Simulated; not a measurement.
MoTe2: geometry relaxation (part 2 of 3)

MoTe2 (slab, 6 atoms in the cell); DFT PBE+D3(BJ), scalar-relativistic, plane waves, PAW, PAW set soft_1, no spin polarisation; cutoff 420 eV, 9×9×1 k-mesh, Gaussian smearing of 0.05 eV. The structure derives from an entry of the Crystallography Open Database. The input holds or restrains some coordinates.

Geometry of the input (Å; fractional positions):
```
3.5039  0.0000  0.0000
-1.7519  3.0345  0.0000
0.0000  0.0000  24.7677
Te 0.3333  0.6667  0.1817
Mo 0.6667  0.3333  0.2550
Te 0.3333  0.6667  0.3283
Te 0.5000  1.3333  0.4746
Mo 0.1667  1.6667  0.5480
Te 0.5000  1.3333  0.6213
```

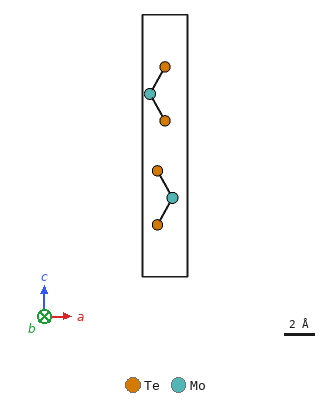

Fig. 1: The geometry at step 5 of the log (ball-and-stick view of the cell of the calculation, with the vacuum cut short, along the b axis).

Log, continued
```
SCF iter   1: F=—  HF=-37836.639111 eV  |F-HF|=—  |Δ(HF+E_count)|=         —  Δρ=1.74e-3  dr2=8.11e-3  ethr=7.22e-5  p=-0.001 e·Å  D=-3.69e-4 V/Å  ΔV_dip=0.01 eV  dr2_dipole=4.13e-4  V_vac-E_F(+/−)=4.27/4.26 eV  ⟨swp⟩=3.7  Hψ=4843  notcnv=0  defer=120
efield: sawtooth ramp at fractional position 0.8815 (handed on by an earlier solve), width 0.0400; the density the first Hamiltonian is built on has a dipole p = -0.001 e·Å; the dipole correction subtracts the counter field D = -3.69e-4 V/Å, which shifts the + side's vacuum level by +0.01 eV against the − side's; the planar-averaged density in the ramp window peaks in size at 8.7e-7 e/Å³
preconditioner: auto → Resta (q_TF=auto, 2.290 Å⁻¹)  ε∞=4.5  [insulator: Δε(μ)=1.038 eV  Ē_g=7.311 eV  σ=0.050 eV  W_gap=1.00  n_scr=60 (ndim 8)  ℏωp=13.7 eV  f_vac=0.429  D(μ)=0.00/eV (n_scr^D=0)  ε∞_Penn≈4.5  vacuum switching on, ρ_ref=3.9e-3 e/Å³]
SCF iter   2: F=—  HF=-37836.638253 eV  |F-HF|=—  |Δ(HF+E_count)|=   8.58e-4  Δρ=9.61e-4  dr2=3.35e-3  ethr=8.81e-6  p=0.003 e·Å  D=2.22e-3 V/Å  ΔV_dip=-0.05 eV  dr2_dipole=3.93e-4  V_vac-E_F(+/−)=4.21/4.27 eV  ⟨swp⟩=2.0  Hψ=2935  notcnv=0  defer=120
SCF iter   3: F=—  HF=-37836.638049 eV  |F-HF|=—  |Δ(HF+E_count)|=   2.03e-4  Δρ=6.51e-4  dr2=1.75e-3  ethr=3.64e-6  p=-0.000 e·Å  D=-2.86e-4 V/Å  ΔV_dip=0.01 eV  dr2_dipole=1.37e-4  V_vac-E_F(+/−)=4.27/4.26 eV  ⟨swp⟩=2.0  Hψ=2672  notcnv=0  defer=120
SCF iter   4: F=—  HF=-37836.637877 eV  |F-HF|=—  |Δ(HF+E_count)|=   1.73e-4  Δρ=1.21e-4  dr2=5.23e-5  ethr=1.90e-6  p=0.000 e·Å  D=1.83e-4 V/Å  ΔV_dip=-0.00 eV  dr2_dipole=8.69e-7  V_vac-E_F(+/−)=4.26/4.26 eV  ⟨swp⟩=2.0  Hψ=2570  notcnv=0  defer=120
SCF iter   5: F=—  HF=-37836.637878 eV  |F-HF|=—  |Δ(HF+E_count)|=   1.20e-6  Δρ=7.47e-5  dr2=3.89e-5  ethr=5.68e-8  p=0.000 e·Å  D=7.55e-5 V/Å  ΔV_dip=-0.00 eV  dr2_dipole=7.61e-8  V_vac-E_F(+/−)=4.26/4.26 eV  ⟨swp⟩=2.1  Hψ=2879  notcnv=0  defer=120
SCF iter   6: F=—  HF=-37836.637876 eV  |F-HF|=—  |Δ(HF+E_count)|=   2.13e-6  Δρ=3.14e-5  dr2=6.62e-6  ethr=4.22e-8  p=0.000 e·Å  D=3.70e-5 V/Å  ΔV_dip=-0.00 eV  dr2_dipole=5.94e-7  V_vac-E_F(+/−)=4.26/4.26 eV  ⟨swp⟩=1.7  Hψ=2276  notcnv=0  defer=120
SCF iter   7: F=-37836.637874 eV  HF=-37836.637876 eV  |F-HF|=1.51e-6  |Δ(HF+E_count)|=   1.70e-7  Δρ=1.29e-5  dr2=1.62e-6  ethr=5.58e-9  p=-0.000 e·Å  D=-1.14e-4 V/Å  ΔV_dip=0.00 eV  dr2_dipole=3.10e-7  V_vac-E_F(+/−)=4.26/4.26 eV  ⟨swp⟩=13.3  Hψ=9486  notcnv=0
SCF 3 converged in 7 iterations: F = -37836.637874 eV  dr2 = 1.62e-6
relax step   3: F+E_penalty+E_count = -37836.63787403 eV  Δ(F+E_penalty+E_count) = -8.527e-3 eV  max|allowed force component| = 4.829e-2 eV/Å  Δτ_max = 0.0362 Å  (7 SCF iters, dr2 threshold 5.13e-6 eV, accepted)
SCF iter   1: F=—  HF=-37836.639398 eV  |F-HF|=—  |Δ(HF+E_count)|=         —  Δρ=1.50e-3  dr2=5.00e-3  ethr=6.66e-5  p=-0.000 e·Å  D=-1.14e-4 V/Å  ΔV_dip=0.00 eV  dr2_dipole=2.48e-4  V_vac-E_F(+/−)=4.27/4.26 eV  ⟨swp⟩=3.0  Hψ=4498  notcnv=0  defer=120
efield: sawtooth ramp at fractional position 0.8815 (handed on by an earlier solve), width 0.0400; the density the first Hamiltonian is built on has a dipole p = -0.000 e·Å; the dipole correction subtracts the counter field D = -1.14e-4 V/Å, which shifts the + side's vacuum level by +0.00 eV against the − side's; the planar-averaged density in the ramp window peaks in size at 9.0e-7 e/Å³
preconditioner: auto → Resta (q_TF=auto, 2.290 Å⁻¹)  ε∞=4.5  [insulator: Δε(μ)=1.042 eV  Ē_g=7.328 eV  σ=0.050 eV  W_gap=1.00  n_scr=60 (ndim 8)  ℏωp=13.7 eV  f_vac=0.430  D(μ)=0.00/eV (n_scr^D=0)  ε∞_Penn≈4.5  vacuum switching on, ρ_ref=3.9e-3 e/Å³]
SCF iter   2: F=—  HF=-37836.638763 eV  |F-HF|=—  |Δ(HF+E_count)|=   6.35e-4  Δρ=7.94e-4  dr2=1.48e-3  ethr=5.43e-6  p=0.003 e·Å  D=1.88e-3 V/Å  ΔV_dip=-0.05 eV  dr2_dipole=2.22e-4  V_vac-E_F(+/−)=4.23/4.27 eV  ⟨swp⟩=1.8  Hψ=2816  notcnv=0  defer=120
SCF iter   3: F=—  HF=-37836.638644 eV  |F-HF|=—  |Δ(HF+E_count)|=   1.19e-4  Δρ=4.47e-4  dr2=9.71e-4  ethr=1.61e-6  p=-0.001 e·Å  D=-5.61e-4 V/Å  ΔV_dip=0.01 eV  dr2_dipole=2.32e-4  V_vac-E_F(+/−)=4.27/4.26 eV  ⟨swp⟩=2.0  Hψ=3098  notcnv=0  defer=120
SCF iter   4: F=—  HF=-37836.638574 eV  |F-HF|=—  |Δ(HF+E_count)|=   7.06e-5  Δρ=1.12e-4  dr2=9.90e-5  ethr=1.06e-6  p=0.001 e·Å  D=3.77e-4 V/Å  ΔV_dip=-0.01 eV  dr2_dipole=7.48e-6  V_vac-E_F(+/−)=4.26/4.27 eV  ⟨swp⟩=2.0  Hψ=2438  notcnv=0  defer=120
SCF iter   5: F=—  HF=-37836.638612 eV  |F-HF|=—  |Δ(HF+E_count)|=   3.88e-5  Δρ=5.82e-5  dr2=3.09e-5  ethr=1.08e-7  p=0.000 e·Å  D=1.85e-4 V/Å  ΔV_dip=-0.00 eV  dr2_dipole=8.13e-8  V_vac-E_F(+/−)=4.26/4.27 eV  ⟨swp⟩=2.0  Hψ=2564  notcnv=0  defer=120
SCF iter   6: F=—  HF=-37836.638611 eV  |F-HF|=—  |Δ(HF+E_count)|=   1.69e-6  Δρ=1.88e-5  dr2=3.10e-6  ethr=3.36e-8  p=0.000 e·Å  D=7.71e-5 V/Å  ΔV_dip=-0.00 eV  dr2_dipole=1.17e-11  V_vac-E_F(+/−)=4.26/4.27 eV  ⟨swp⟩=2.0  Hψ=2396  notcnv=0  defer=120
SCF iter   7: F=—  HF=-37836.638611 eV  |F-HF|=—  |Δ(HF+E_count)|=   3.89e-8  Δρ=1.43e-5  dr2=1.88e-6  ethr=3.37e-9  p=0.000 e·Å  D=4.05e-5 V/Å  ΔV_dip=-0.00 eV  dr2_dipole=3.85e-9  V_vac-E_F(+/−)=4.27/4.27 eV  ⟨swp⟩=2.0  Hψ=2874  notcnv=0  defer=120
SCF iter   8: F=-37836.638610 eV  HF=-37836.638611 eV  |F-HF|=3.39e-8  |Δ(HF+E_count)|=   1.33e-7  Δρ=3.19e-6  dr2=6.76e-8  ethr=1.58e-10  p=0.000 e·Å  D=1.56e-5 V/Å  ΔV_dip=-0.00 eV  dr2_dipole=3.12e-9  V_vac-E_F(+/−)=4.27/4.27 eV  ⟨swp⟩=12.8  Hψ=10702  notcnv=0
SCF 4 converged in 8 iterations: F = -37836.638610 eV  dr2 = 6.76e-8
relax step   4: F+E_penalty+E_count = -37836.63861048 eV  Δ(F+E_penalty+E_count) = -7.364e-4 eV  max|allowed force component| = 5.881e-3 eV/Å  Δτ_max = 0.0328 Å  (8 SCF iters, dr2 threshold 1.46e-7 eV, accepted)
SCF iter   1: F=—  HF=-37836.638963 eV  |F-HF|=—  |Δ(HF+E_count)|=         —  Δρ=9.44e-4  dr2=1.92e-3  ethr=2.17e-5  p=0.000 e·Å  D=1.55e-5 V/Å  ΔV_dip=-0.00 eV  dr2_dipole=6.35e-5  V_vac-E_F(+/−)=4.27/4.27 eV  ⟨swp⟩=3.0  Hψ=4646  notcnv=0  defer=120
efield: sawtooth ramp at fractional position 0.8815 (handed on by an earlier solve), width 0.0400; the density the first Hamiltonian is built on has a dipole p = 0.000 e·Å; the dipole correction subtracts the counter field D = 1.55e-5 V/Å, which shifts the + side's vacuum level by -0.00 eV against the − side's; the planar-averaged density in the ramp window peaks in size at 9.9e-7 e/Å³
preconditioner: auto → Resta (q_TF=auto, 2.290 Å⁻¹)  ε∞=4.5  [insulator: Δε(μ)=1.038 eV  Ē_g=7.329 eV  σ=0.050 eV  W_gap=1.00  n_scr=60 (ndim 8)  ℏωp=13.7 eV  f_vac=0.431  D(μ)=0.00/eV (n_scr^D=0)  ε∞_Penn≈4.5  vacuum switching on, ρ_ref=3.9e-3 e/Å³]
SCF iter   2: F=—  HF=-37836.638711 eV  |F-HF|=—  |Δ(HF+E_count)|=   2.53e-4  Δρ=5.00e-4  dr2=5.35e-4  ethr=2.09e-6  p=0.001 e·Å  D=1.02e-3 V/Å  ΔV_dip=-0.03 eV  dr2_dipole=5.69e-5  V_vac-E_F(+/−)=4.25/4.27 eV  ⟨swp⟩=1.5  Hψ=2730  notcnv=0  defer=120
SCF iter   3: F=—  HF=-37836.638664 eV  |F-HF|=—  |Δ(HF+E_count)|=   4.65e-5  Δρ=2.50e-4  dr2=3.19e-4  ethr=5.81e-7  p=-0.000 e·Å  D=-3.39e-4 V/Å  ΔV_dip=0.01 eV  dr2_dipole=7.77e-5  V_vac-E_F(+/−)=4.27/4.26 eV  ⟨swp⟩=2.0  Hψ=3098  notcnv=0  defer=120
SCF iter   4: F=—  HF=-37836.638645 eV  |F-HF|=—  |Δ(HF+E_count)|=   1.88e-5  Δρ=5.69e-5  dr2=2.87e-5  ethr=3.47e-7  p=0.000 e·Å  D=3.02e-4 V/Å  ΔV_dip=-0.01 eV  dr2_dipole=7.60e-6  V_vac-E_F(+/−)=4.26/4.27 eV  ⟨swp⟩=2.0  Hψ=2440  notcnv=0  defer=120
SCF iter   5: F=—  HF=-37836.638638 eV  |F-HF|=—  |Δ(HF+E_count)|=   7.13e-6  Δρ=4.01e-5  dr2=1.84e-5  ethr=3.12e-8  p=0.000 e·Å  D=4.02e-5 V/Å  ΔV_dip=-0.00 eV  dr2_dipole=5.16e-7  V_vac-E_F(+/−)=4.26/4.27 eV  ⟨swp⟩=2.0  Hψ=2632  notcnv=0  defer=120
SCF iter   6: F=—  HF=-37836.638637 eV  |F-HF|=—  |Δ(HF+E_count)|=   5.89e-7  Δρ=1.41e-5  dr2=2.64e-6  ethr=2.00e-8  p=0.000 e·Å  D=1.80e-5 V/Å  ΔV_dip=-0.00 eV  dr2_dipole=1.62e-7  V_vac-E_F(+/−)=4.27/4.27 eV  ⟨swp⟩=1.6  Hψ=2258  notcnv=0  defer=120
SCF iter   7: F=—  HF=-37836.638684 eV  |F-HF|=—  |Δ(HF+E_count)|=   4.68e-5  Δρ=9.50e-6  dr2=8.88e-7  ethr=2.87e-9  p=0.000 e·Å  D=3.83e-5 V/Å  ΔV_dip=-0.00 eV  dr2_dipole=5.87e-8  V_vac-E_F(+/−)=4.27/4.27 eV  ⟨swp⟩=2.0  Hψ=2806  notcnv=0  defer=120
SCF iter   8: F=—  HF=-37836.638684 eV  |F-HF|=—  |Δ(HF+E_count)|=   7.97e-8  Δρ=1.84e-6  dr2=2.41e-8  ethr=9.66e-10  p=0.000 e·Å  D=5.77e-6 V/Å  ΔV_dip=-0.00 eV  dr2_dipole=1.82e-10  V_vac-E_F(+/−)=4.27/4.27 eV  ⟨swp⟩=2.0  Hψ=2583  notcnv=0  defer=120
SCF iter   9: F=-37836.638684 eV  HF=-37836.638684 eV  |F-HF|=2.29e-9  |Δ(HF+E_count)|=   1.19e-9  Δρ=4.14e-7  dr2=1.74e-9  ethr=9.78e-12  p=-0.000 e·Å  D=-8.19e-7 V/Å  ΔV_dip=0.00 eV  dr2_dipole=1.23e-9  V_vac-E_F(+/−)=4.27/4.27 eV  ⟨swp⟩=13.6  Hψ=10128  notcnv=0
SCF 5 converged in 9 iterations: F = -37836.638684 eV  dr2 = 1.74e-9
relax step   5: F+E_penalty+E_count = -37836.63868420 eV  Δ(F+E_penalty+E_count) = -7.372e-5 eV  max|allowed force component| = 3.007e-3 eV/Å  Δτ_max = 0.0200 Å  (9 SCF iters, accepted)
SCF iter   1: F=—  HF=-37836.638650 eV  |F-HF|=—  |Δ(HF+E_count)|=         —  Δρ=1.62e-4  dr2=5.93e-5  ethr=6.21e-7  p=-0.000 e·Å  D=-8.13e-7 V/Å  ΔV_dip=0.00 eV  dr2_dipole=9.82e-7  V_vac-E_F(+/−)=4.27/4.27 eV  ⟨swp⟩=3.0  Hψ=4251  notcnv=0  defer=120
efield: sawtooth ramp at fractional position 0.8815 (handed on by an earlier solve), width 0.0400; the density the first Hamiltonian is built on has a dipole p = -0.000 e·Å; the dipole correction subtracts the counter field D = -8.13e-7 V/Å, which shifts the + side's vacuum level by +0.00 eV against the − side's; the planar-averaged density in the ramp window peaks in size at 1.1e-6 e/Å³
preconditioner: auto → Resta (q_TF=auto, 2.290 Å⁻¹)  ε∞=4.5  [insulator: Δε(μ)=1.041 eV  Ē_g=7.328 eV  σ=0.050 eV  W_gap=1.00  n_scr=60 (ndim 8)  ℏωp=13.7 eV  f_vac=0.431  D(μ)=0.00/eV (n_scr^D=0)  ε∞_Penn≈4.5  vacuum switching on, ρ_ref=3.9e-3 e/Å³]
SCF iter   2: F=—  HF=-37836.638638 eV  |F-HF|=—  |Δ(HF+E_count)|=   1.24e-5  Δρ=8.64e-5  dr2=1.70e-5  ethr=6.45e-8  p=-0.000 e·Å  D=-1.25e-4 V/Å  ΔV_dip=0.00 eV  dr2_dipole=7.45e-7  V_vac-E_F(+/−)=4.27/4.27 eV  ⟨swp⟩=1.6  Hψ=2796  notcnv=0  defer=120
SCF iter   3: F=—  HF=-37836.638634 eV  |F-HF|=—  |Δ(HF+E_count)|=   4.46e-6  Δρ=4.68e-5  dr2=1.08e-5  ethr=1.85e-8  p=0.000 e·Å  D=3.05e-5 V/Å  ΔV_dip=-0.00 eV  dr2_dipole=7.24e-7  V_vac-E_F(+/−)=4.27/4.27 eV  ⟨swp⟩=2.0  Hψ=3097  notcnv=0  defer=120
SCF iter   4: F=—  HF=-37836.638636 eV  |F-HF|=—  |Δ(HF+E_count)|=   2.49e-6  Δρ=9.02e-6  dr2=4.29e-7  ethr=1.18e-8  p=-0.000 e·Å  D=-2.01e-5 V/Å  ΔV_dip=0.00 eV  dr2_dipole=1.16e-8  V_vac-E_F(+/−)=4.27/4.27 eV  ⟨swp⟩=2.0  Hψ=2441  notcnv=0  defer=120
SCF iter   5: F=—  HF=-37836.638683 eV  |F-HF|=—  |Δ(HF+E_count)|=   4.69e-5  Δρ=6.84e-6  dr2=5.00e-7  ethr=4.67e-10  p=-0.000 e·Å  D=-7.36e-6 V/Å  ΔV_dip=0.00 eV  dr2_dipole=3.48e-9  V_vac-E_F(+/−)=4.27/4.27 eV  ⟨swp⟩=2.2  Hψ=2996  notcnv=0  defer=120
SCF iter   6: F=-37836.638683 eV  HF=-37836.638683 eV  |F-HF|=5.44e-9  |Δ(HF+E_count)|=   4.09e-8  Δρ=1.11e-6  dr2=8.90e-9  ethr=9.78e-12  p=0.000 e·Å  D=3.95e-6 V/Å  ΔV_dip=-0.00 eV  dr2_dipole=1.64e-9  V_vac-E_F(+/−)=4.27/4.27 eV  ⟨swp⟩=10.8  Hψ=11264  notcnv=0
SCF 6 converged in 6 iterations: F = -37836.638683 eV  dr2 = 8.90e-9
  greatest PAW one-centre occupation: 0.999 electrons in one spin orbital (limit 2), on the Mo atom at site 1 (counted from 0), in its partial waves of l = 0
relax step   6: F+E_penalty+E_count = -37836.63868299 eV  Δ(F+E_penalty+E_count) = +1.216e-6 eV  max|allowed force component| = 6.813e-3 eV/Å  Δτ_max = 0.0036 Å  (6 SCF iters, rejected (line search))
SCF iter   1: F=—  HF=-37836.638648 eV  |F-HF|=—  |Δ(HF+E_count)|=         —  Δρ=8.38e-5  dr2=1.63e-5  ethr=1.70e-7  p=0.000 e·Å  D=3.94e-6 V/Å  ΔV_dip=-0.00 eV  dr2_dipole=1.34e-7  V_vac-E_F(+/−)=4.27/4.27 eV  ⟨swp⟩=3.0  Hψ=3944  notcnv=0  defer=60
efield: sawtooth ramp at fractional position 0.8815 (handed on by an earlier solve), width 0.0400; the density the first Hamiltonian is built on has a dipole p = 0.000 e·Å; the dipole correction subtracts the counter field D = 3.94e-6 V/Å, which shifts the + side's vacuum level by -0.00 eV against the − side's; the planar-averaged density in the ramp window peaks in size at 1.0e-6 e/Å³
preconditioner: auto → Resta (q_TF=auto, 2.290 Å⁻¹)  ε∞=4.5  [insulator: Δε(μ)=1.039 eV  Ē_g=7.328 eV  σ=0.050 eV  W_gap=1.00  n_scr=60 (ndim 8)  ℏωp=13.7 eV  f_vac=0.431  D(μ)=0.00/eV (n_scr^D=0)  ε∞_Penn≈4.5  vacuum switching on, ρ_ref=3.9e-3 e/Å³]
SCF iter   2: F=—  HF=-37836.638639 eV  |F-HF|=—  |Δ(HF+E_count)|=   8.88e-6  Δρ=4.49e-5  dr2=4.93e-6  ethr=1.77e-8  p=0.000 e·Å  D=4.93e-5 V/Å  ΔV_dip=-0.00 eV  dr2_dipole=8.26e-8  V_vac-E_F(+/−)=4.27/4.27 eV  ⟨swp⟩=1.8  Hψ=2833  notcnv=0  defer=60
SCF iter   3: F=—  HF=-37836.638687 eV  |F-HF|=—  |Δ(HF+E_count)|=   4.80e-5  Δρ=2.63e-5  dr2=3.44e-6  ethr=5.35e-9  p=-0.000 e·Å  D=-1.87e-6 V/Å  ΔV_dip=0.00 eV  dr2_dipole=5.08e-8  V_vac-E_F(+/−)=4.27/4.27 eV  ⟨swp⟩=2.0  Hψ=3059  notcnv=0  defer=60
SCF iter   4: F=—  HF=-37836.638687 eV  |F-HF|=—  |Δ(HF+E_count)|=   2.73e-7  Δρ=5.55e-6  dr2=1.79e-7  ethr=3.74e-9  p=0.000 e·Å  D=4.37e-6 V/Å  ΔV_dip=-0.00 eV  dr2_dipole=3.01e-9  V_vac-E_F(+/−)=4.27/4.27 eV  ⟨swp⟩=2.0  Hψ=2435  notcnv=0  defer=60
SCF iter   5: F=—  HF=-37836.638687 eV  |F-HF|=—  |Δ(HF+E_count)|=   5.05e-9  Δρ=2.87e-6  dr2=7.64e-8  ethr=1.94e-10  p=0.000 e·Å  D=1.12e-5 V/Å  ΔV_dip=-0.00 eV  dr2_dipole=8.49e-9  V_vac-E_F(+/−)=4.27/4.27 eV  ⟨swp⟩=2.1  Hψ=2745  notcnv=0  defer=60
SCF iter   6: F=—  HF=-37836.638687 eV  |F-HF|=—  |Δ(HF+E_count)|=   3.59e-9  Δρ=1.31e-6  dr2=1.49e-8  ethr=8.31e-11  p=0.000 e·Å  D=3.11e-6 V/Å  ΔV_dip=-0.00 eV  dr2_dipole=1.78e-11  V_vac-E_F(+/−)=4.27/4.27 eV  ⟨swp⟩=1.9  Hψ=2439  notcnv=0  defer=60
SCF iter   7: F=-37836.638687 eV  HF=-37836.638687 eV  |F-HF|=2.84e-9  |Δ(HF+E_count)|=  6.33e-10  Δρ=5.66e-7  dr2=2.61e-9  ethr=9.78e-12  p=0.000 e·Å  D=3.33e-6 V/Å  ΔV_dip=-0.00 eV  dr2_dipole=8.61e-10  V_vac-E_F(+/−)=4.27/4.27 eV  ⟨swp⟩=10.2  Hψ=8735  notcnv=0
SCF 7 converged in 7 iterations: F = -37836.638687 eV  dr2 = 2.61e-9
relax step   7: F+E_penalty+E_count = -37836.63868693 eV  Δ(F+E_penalty+E_count) = -2.723e-6 eV  max|allowed force component| = 3.441e-4 eV/Å  Δτ_max = 0.0017 Å  (7 SCF iters, accepted)
```

Cost: the PBE+D3(BJ) relaxation behind this (6 atoms in its input) took 5.1 min (wall time) on one thread of Intel Xeon Platinum 8488C (Sapphire Rapids), with a peak memory of 0.78 GiB. Command: `dft run input.yaml --threads 1 --pin off --max-ram 3072MiB --backend cpu --events-out ev --progress --plain --runs-dir out`. The host was shared, so the time is rough. The program was a development build.
